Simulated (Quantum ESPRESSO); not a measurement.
## Energy of MgB2 along an even scaling of the cell

System: MgB2 (3 atoms in the cell).
Method: Kohn-Sham DFT of a periodic cell, PBE, SSSP 1.3 efficiency PBE, no spin polarisation (Quantum ESPRESSO 7.5).

The 7 runs differ only in the geometry, by an even scaling of the cell at fixed fractional positions. The structure derives from an entry of the Crystallography Open Database.

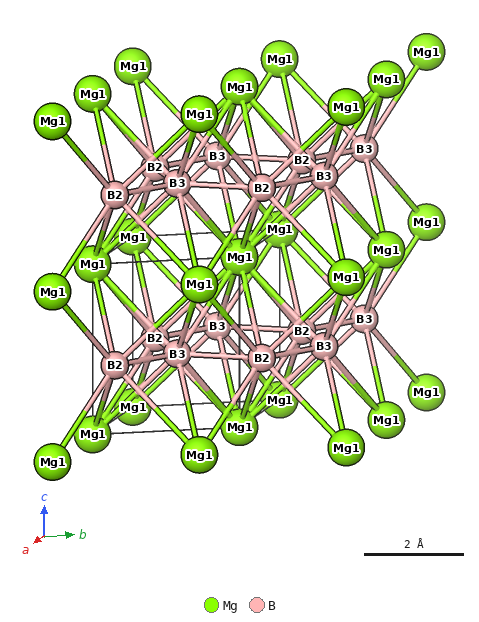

Figure 1. The structure of run 4 (ball-and-stick view of the cell of the calculation, repeated 2 × 2 × 2, seen slightly off an axis; atoms are numbered from 1 in the order of the input).

## Input of run 4
```
&CONTROL
  calculation = 'scf'
  prefix = 'pwscf'
  outdir = './tmp'
  pseudo_dir = './pseudo'
  tprnfor = .true.
  tstress = .true.
  disk_io = 'nowf'
/
&SYSTEM
  ibrav = 0
  nat = 3
  ntyp = 2
  ecutwfc = 55
  ecutrho = 440
  nbnd = 9
  occupations = 'smearing'
  smearing = 'fd'
  degauss = 0.00367493
/
&ELECTRONS
  conv_thr = 6d-10
  electron_maxstep = 120
  mixing_beta = 0.5
/
ATOMIC_SPECIES
Mg    24.3050 Mg.pbe-n-kjpaw_psl.0.3.0.UPF
B     10.8100 b_pbe_v1.4.uspp.F.UPF
CELL_PARAMETERS angstrom
   3.0850000000    0.0000000000    0.0000000000
  -1.5425000000    2.6716883707    0.0000000000
   0.0000000000    0.0000000000    3.5230000000
ATOMIC_POSITIONS crystal
Mg     0.0000000000    0.0000000000    0.0000000000
B      0.6666666667    0.3333333333    0.5000000000
B      0.3333333333    0.6666666667    0.5000000000
K_POINTS automatic
10 10 8 0 0 0
```

Command:
```bash
OMP_NUM_THREADS=1 pw.x -in pw.in > pw.out
```

Run 6 differs from it as follows:
```diff
-   3.0850000000    0.0000000000    0.0000000000
-  -1.5425000000    2.6716883707    0.0000000000
-   0.0000000000    0.0000000000    3.5230000000
+   3.1255967608    0.0000000000    0.0000000000
+  -1.5627983804    2.7068461969    0.0000000000
+   0.0000000000    0.0000000000    3.5693605797
```

## Results, with one run withheld

| run | volume per atom (Å³) | free energy per atom, from the lowest run given (meV) | pressure (GPa) |
| --- | --- | --- | --- |
| 1 | 9.098 | 13.01 | 8.87 |
| 2 | 9.292 | 4.47 | 5.12 |
| 3 | 9.485 | 0.26 | 1.70 |
| 4 | 9.679 | 0.00 | −1.41 |
| 5 | 9.873 | 3.33 | −4.24 |
| 6 | 10.066 | ? | ? |
| 7 | 10.260 | 19.52 | −9.17 |

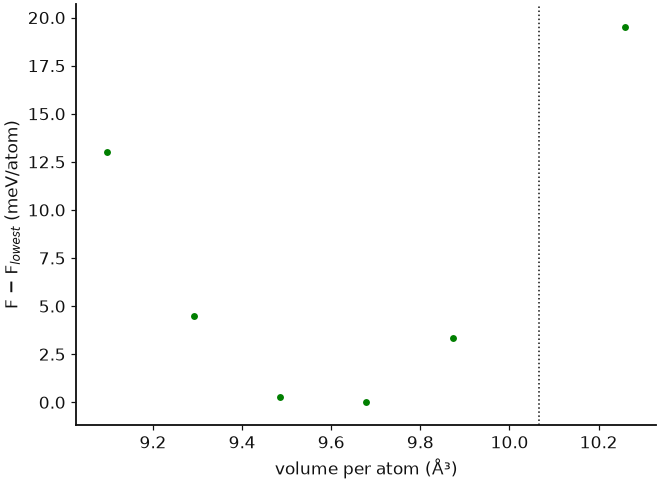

Figure 2. Free energy per atom of the runs given; the dotted line marks run 6.

Fit the runs given and predict run 6.

A cubic polynomial in V^(−2/3) (the Birch–Murnaghan form), fitted to the 6 runs given, misses them by at most 0.01 meV per atom. With x = V^(−2/3) − 0.22136 Å⁻², it reads F = −0.34669 − 41.995 x + 2.1053e+05 x² − 2.0115e+05 x³ (meV per atom). At run 6 it gives 9.91 meV per atom, and the run itself gives 9.93. The slope of the fit gives a pressure −dF/dV of −6.73 GPa there, and the run prints −6.82 GPa. The two needn't agree exactly: the fit is approximate, and the printed stress carries an error of its own. The fit has its minimum at 9.595 Å³ per atom, where V d²F/dV² gives 153 GPa. Cell shape and fractional positions are held, so this is the stiffness under even scaling; the relaxed bulk modulus wasn't computed.

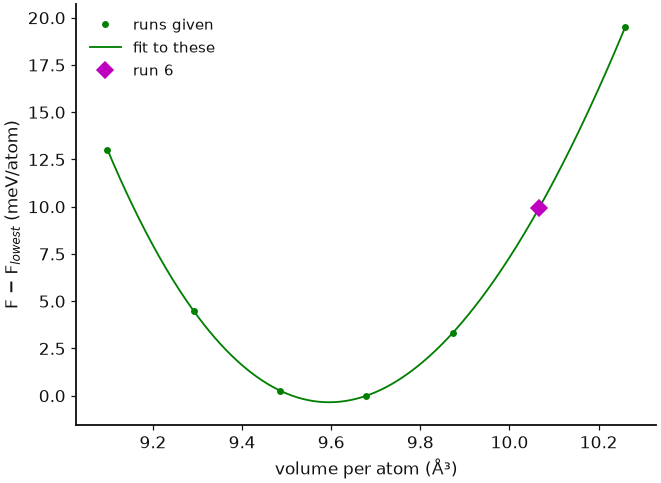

Figure 3. The fit and the withheld run.

## Some lines of the output (run 6)
```
[...]
     unit-cell volume          =     203.7903 (a.u.)^3
     number of k points=    70  Fermi-Dirac smearing, width (Ry)=  0.0037
     total energy              =     -46.38087465 Ry
     total energy              =     -46.43053774 Ry
     total energy              =     -46.43162076 Ry
     total energy              =     -46.43179341 Ry
     total energy              =     -46.43181744 Ry
     total energy              =     -46.43181839 Ry
     total energy              =     -46.43181848 Ry
     the Fermi energy is     7.2753 ev
!    total energy              =     -46.43181848 Ry
     The total energy is F=E-TS. E is the sum of the following terms:
     Computing stress (Cartesian axis) and pressure
          total   stress  (Ry/bohr**3)                   (kbar)     P=      -68.22
```

Timing: 7 timed runs behind this (PBE single point; inputs of 3 atoms) took 9.2 to 11 s of wall time each (median 9.5 s), on one thread of Arm Neoverse V2. The hosts were shared with other jobs.
